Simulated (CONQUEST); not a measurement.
# MoSi2: 7 runs along one coordinate

System: MoSi2 (I4/mmm, 6 atoms in the cell).
Method: Kohn-Sham DFT of a periodic cell, PBE, PseudoDojo NC PBE, no spin polarisation (CONQUEST 1.3).

The 7 runs differ only in the geometry, by an even scaling of the cell at fixed fractional positions. The structure derives from an entry of the Crystallography Open Database.

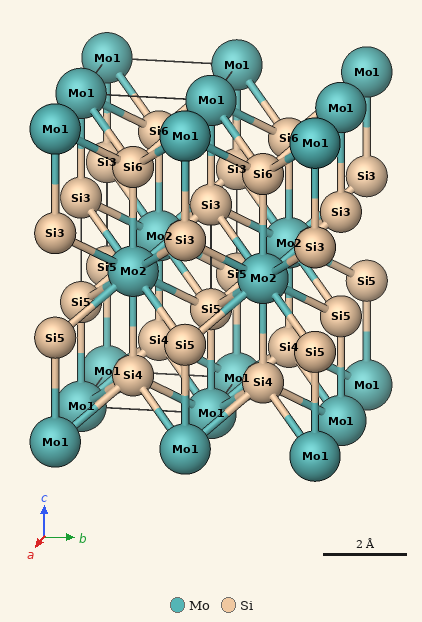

Figure 1. The structure of run 4 (ball-and-stick view of the cell of the calculation, repeated 2 × 2 × 1, seen slightly off an axis; atoms are numbered from 1 in the order of the input).

### Input of run 4
```
IO.Title Si2Mo
IO.Coordinates coords.dat
IO.FractionalAtomicCoords T
IO.Iprint 2
IO.Iprint_init 1
General.NumberOfSpecies 2
General.PseudopotentialType hamann
AtomMove.TypeOfRun static
AtomMove.FullStress T
Grid.PointsAlongX 32
Grid.PointsAlongY 32
Grid.PointsAlongZ 80
DM.SolutionMethod diagon
Diag.MPMesh T
Diag.GammaCentred T
Diag.MPMeshX 7
Diag.MPMeshY 7
Diag.MPMeshZ 3
Diag.kT 0.00183747
minE.SCTolerance 1e-6
SC.MaxIters 100
IO.AtomChargeOutput T
%block ChemicalSpeciesLabel
1 95.940 Mo
2 28.090 Si
%endblock
```

Command:
```bash
Conquest
```

Lattice vectors (Å) and fractional positions of run 4:
```
   3.200000    0.000000    0.000000
   0.000000    3.200000    0.000000
   0.000000    0.000000    7.861000
Mo  0.000000  0.000000  0.000000
Mo  0.500000  0.500000  0.500000
Si  0.000000  0.000000  0.667000
Si  0.500000  0.500000  0.167000
Si  0.000000  0.000000  0.333000
Si  0.500000  0.500000  0.833000
```

Run 2 has the same physical settings and fractional positions; its lattice vectors (Å) are:
```
   3.156751    0.000000    0.000000
   0.000000    3.156751    0.000000
   0.000000    0.000000    7.754757
```

### Results, with one run withheld

```csv
run,volume per atom (Å³),"free energy per atom, from the lowest run given (meV)",pressure (GPa)
1,12.611,66.20,20.12
2,12.879,?,?
3,13.148,16.61,9.65
4,13.416,4.72,4.71
5,13.684,0.00,0.89
6,13.953,1.92,−3.15
7,14.221,10.02,−6.30
```

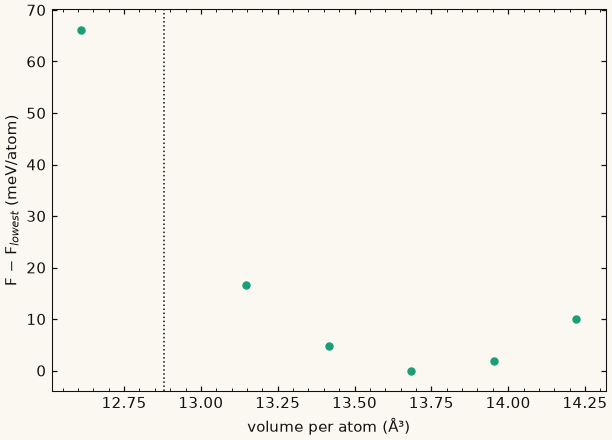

Figure 2. Free energy per atom of the runs given; the dotted line marks run 2.

Fit the runs given and predict run 2.

A cubic polynomial in V^(−2/3) (the Birch–Murnaghan form), fitted to the 6 runs given, misses them by at most 0.07 meV per atom. With x = V^(−2/3) − 0.17648 Å⁻², it reads F = 2.6951 + 2677.8 x + 6.3548e+05 x² + 3.9763e+05 x³ (meV per atom). At run 2 it gives 36.94 meV per atom, and the run itself gives 37.19. The slope of the fit gives a pressure −dF/dV of 14.69 GPa there, and the run prints 14.75 GPa. The two needn't agree exactly: the fit is approximate, and the printed stress carries an error of its own. The fit has its minimum at 13.734 Å³ per atom, where V d²F/dV² gives 200 GPa. Cell shape and fractional positions are held, so this is the stiffness under even scaling; the relaxed bulk modulus wasn't computed.

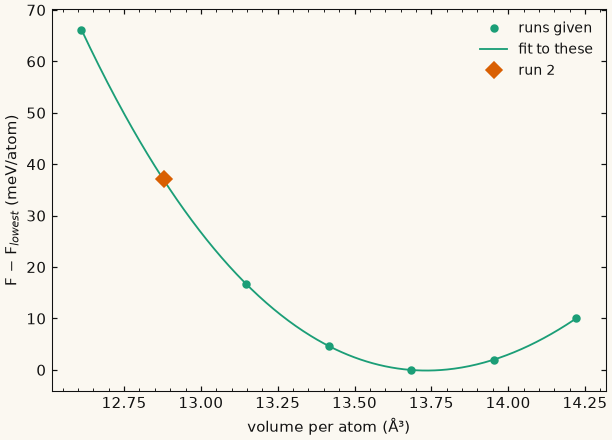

Figure 3. The fit and the withheld run.

### Some lines of the output (run 2)
```
[...]
          DFT Total Energy                 :      -157.332264635774408 Ha
          Free Energy (E-TS)               :      -157.534951410390391 Ha
          DFT Total Energy                 :      -157.522250107557937 Ha
          Free Energy (E-TS)               :      -157.531530877498881 Ha
          DFT Total Energy                 :      -157.530625547588187 Ha
          Free Energy (E-TS)               :      -157.531368233687687 Ha
          DFT Total Energy                 :      -157.531133204180861 Ha
          Free Energy (E-TS)               :      -157.531365837277320 Ha
          DFT Total Energy                 :      -157.531133795870062 Ha
          Free Energy (E-TS)               :      -157.531365414465597 Ha
          DFT Total Energy                 :      -157.531133523226629 Ha
      | Free Energy as E-TS      =      -157.531365414465597 Ha
      |* DFT total energy        =      -157.531133523226629 Ha
    force: Average pressure:     14.74971741 GPa
```

Notes: With a small basis of atomic orbitals these values can differ much from converged plane-wave results.

Cost: 7 timed runs behind this (PBE equation of state) needed 82 s to 2.3 min of wall time each (median 2 min), on one thread of Intel Xeon Platinum 8488C (Sapphire Rapids). The hosts were shared with other jobs.
